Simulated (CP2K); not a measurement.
# Energy of NaCl along an even scaling of the cell

System: NaCl (Fm-3m, 2 atoms in the cell).
Method: Kohn-Sham DFT of a periodic cell, LDA, GTH-PADE with UZH-TZVP basis, no spin polarisation (CP2K 2026.2).

The 6 runs differ only in the geometry, by an even scaling of the cell at fixed fractional positions. The structure derives from a Materials Project entry.

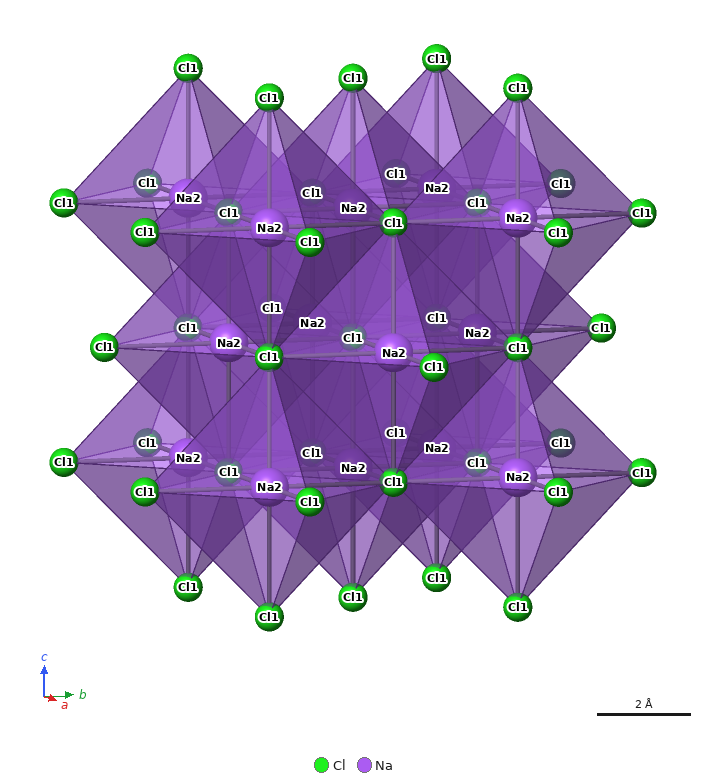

Figure 1. The structure of run 4 (polyhedral view of the cell 4 times as large as that of the calculation, set on its symmetry axes, seen slightly off an axis; polyhedra are completed across the faces of the cell; atoms are numbered from 1 in the order of the input).

## Input of run 4
```
&GLOBAL
  PROJECT nacl_eos
  RUN_TYPE ENERGY_FORCE
  PRINT_LEVEL LOW
&END GLOBAL
&FORCE_EVAL
  METHOD QS
  STRESS_TENSOR ANALYTICAL
  &DFT
    BASIS_SET_FILE_NAME BASIS_MOLOPT_UZH
    POTENTIAL_FILE_NAME GTH_POTENTIALS
    WFN_RESTART_FILE_NAME previous-RESTART.kp
    &MGRID
      CUTOFF 1350
      REL_CUTOFF 60
      NGRIDS 5
    &END MGRID
    &QS
      METHOD GPW
      EPS_DEFAULT 1.0E-10
    &END QS
    &KPOINTS
      SCHEME MONKHORST-PACK 8 8 8
      GAMMA_CENTERED T
      SYMMETRY T
      SYMMETRY_BACKEND SPGLIB
    &END KPOINTS
    &SCF
      SCF_GUESS RESTART
      EPS_SCF 1.0E-6
      MAX_SCF 100
      ADDED_MOS 10
      CHOLESKY OFF
      EPS_EIGVAL 1.0E-7
      &DIAGONALIZATION ON
        ALGORITHM STANDARD
      &END DIAGONALIZATION
      &MIXING ON
        METHOD BROYDEN_MIXING
        ALPHA 0.4
        BETA 1.5
        NBUFFER 8
      &END MIXING
      &SMEAR ON
        METHOD FERMI_DIRAC
        ELECTRONIC_TEMPERATURE [K] 580.226
      &END SMEAR
    &END SCF
    &XC
      &XC_FUNCTIONAL
        &LDA_X
        &END LDA_X
        &LDA_C_PW
        &END LDA_C_PW
      &END XC_FUNCTIONAL
    &END XC
    &PRINT
      &KPOINTS ON
      &END KPOINTS
      &MULLIKEN ON
      &END MULLIKEN
      &MO ON
        ENERGIES T
        OCCUPATION_NUMBERS T
        &EACH
          QS_SCF 0
        &END EACH
        ADD_LAST NUMERIC
      &END MO
    &END PRINT
  &END DFT
  &SUBSYS
    &CELL
      ABC 3.9775710850 3.9775710850 3.9775710850
      ALPHA_BETA_GAMMA 59.9999999992 60.0000000002 60.0000000002
      PERIODIC XYZ
    &END CELL
    &COORD
      SCALED
      Cl  0.5000000000 0.5000000000 0.5000000000
      Na  0.0000000000 0.0000000000 0.0000000000
    &END COORD
    &KIND Cl
      BASIS_SET TZVP-MOLOPT-PBE-GTH-q7
      POTENTIAL GTH-PADE-q7
    &END KIND
    &KIND Na
      BASIS_SET TZVP-MOLOPT-PBE-GTH-q9
      POTENTIAL GTH-PADE-q9
    &END KIND
    &PRINT
      &ATOMIC_COORDINATES ON
      &END ATOMIC_COORDINATES
      &CELL ON
      &END CELL
    &END PRINT
  &END SUBSYS
  &PRINT
    &FORCES ON
    &END FORCES
    &STRESS_TENSOR ON
    &END STRESS_TENSOR
  &END PRINT
&END FORCE_EVAL
```

Command:
```bash
OMP_NUM_THREADS=1 cp2k.psmp -i nacl_eos.inp -o nacl_eos.out
```

Lattice vectors (Å) and fractional positions of run 4:
```
   3.977571    0.000000    0.000000
   1.988786    3.444678    0.000000
   1.988786    1.148226    3.247673
Cl  0.500000  0.500000  0.500000
Na  0.000000  0.000000  0.000000
```

Run 5 has the same physical settings and fractional positions; its lattice vectors (Å) are:
```
   4.003400    0.000000    0.000000
   2.001700    3.467046    0.000000
   2.001700    1.155682    3.268763
```

## Results, with one run withheld

| run | volume per atom (Å³) | free energy per atom, from the lowest run given (meV) | pressure (GPa) | gap on the mesh (eV) |
| --- | --- | --- | --- | --- |
| 1 | 20.504 | 0.05 | 0.35 | 5.01 |
| 2 | 20.940 | 0.00 | −0.30 | 4.92 |
| 3 | 21.376 | 1.62 | −0.88 | 4.84 |
| 4 | 22.249 | 9.15 | −1.85 | 4.68 |
| 5 | 22.685 | ? | ? | ? |
| 6 | 23.121 | 21.37 | −2.61 | 4.54 |

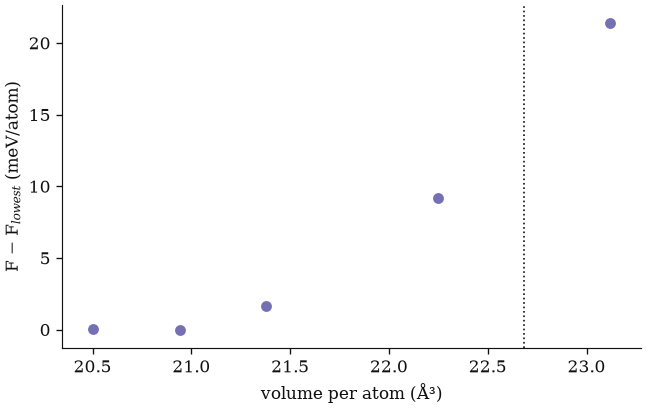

Figure 2. Free energy per atom of the runs given; the dotted line marks run 5.

Fit the runs given and predict run 5.

A cubic polynomial in V^(−2/3) (the Birch–Murnaghan form), fitted to the 5 runs given, misses them by under 0.01 meV per atom. With x = V^(−2/3) − 0.12892 Å⁻², it reads F = 3.062 − 1808.9 x + 2.4886e+05 x² + 6.0905e+05 x³ (meV per atom). At run 5 it gives 14.74 meV per atom, and the run itself gives 14.74. The slope of the fit gives a pressure −dF/dV of −2.25 GPa there, and the run prints −2.25 GPa. The fit has its minimum at 20.732 Å³ per atom, where V d²F/dV² gives 30.8 GPa: the bulk modulus at this level, since symmetry fixes the shape and the positions. The gap on the mesh goes, without turning, from 5.01 eV in run 1 to 4.54 eV in run 6; run 5 has 4.61 eV. These are gaps of this functional on this mesh, which can miss the band edges; they aren't the measured gap.

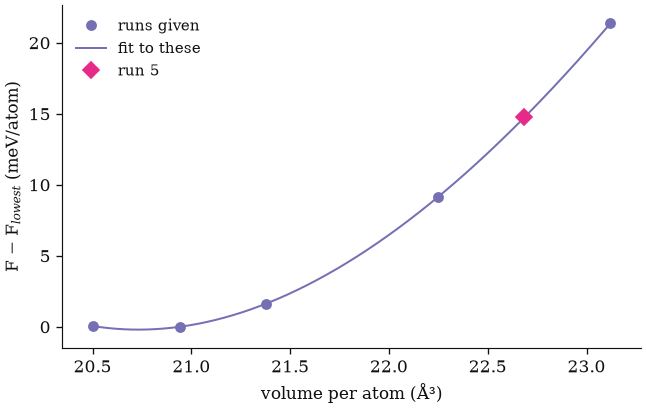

Figure 3. The fit and the withheld run.

## Some lines of the output (run 5)
```
[...]
 MO| Band gap:            0.259879 a.u.          7.071666 eV
 MO| Band gap:            0.270422 a.u.          7.358565 eV
 MO| Band gap:            0.286746 a.u.          7.802745 eV
 MO| Band gap:            0.292504 a.u.          7.959447 eV
 MO| Band gap:            0.303254 a.u.          8.251949 eV
 MO| Band gap:            0.325118 a.u.          8.846905 eV
 MO| Band gap:            0.323125 a.u.          8.792676 eV
 MO| Band gap:            0.280306 a.u.          7.627526 eV
 MO| Band gap:            0.256165 a.u.          6.970606 eV
 MO| Band gap:            0.266425 a.u.          7.249783 eV
 MO| Band gap:            0.311050 a.u.          8.464113 eV
 MO| Band gap:            0.338372 a.u.          9.207579 eV
 MO| Band gap:            0.346304 a.u.          9.423419 eV
 MO| Band gap:            0.302734 a.u.          8.237800 eV
```

Cost: 6 timed runs behind this (LDA single point; inputs of 2 atoms) took 12 to 19 s of wall time each (median 18 s), on one thread of Arm Neoverse V2. The hosts were shared with other jobs, which can slow a run.
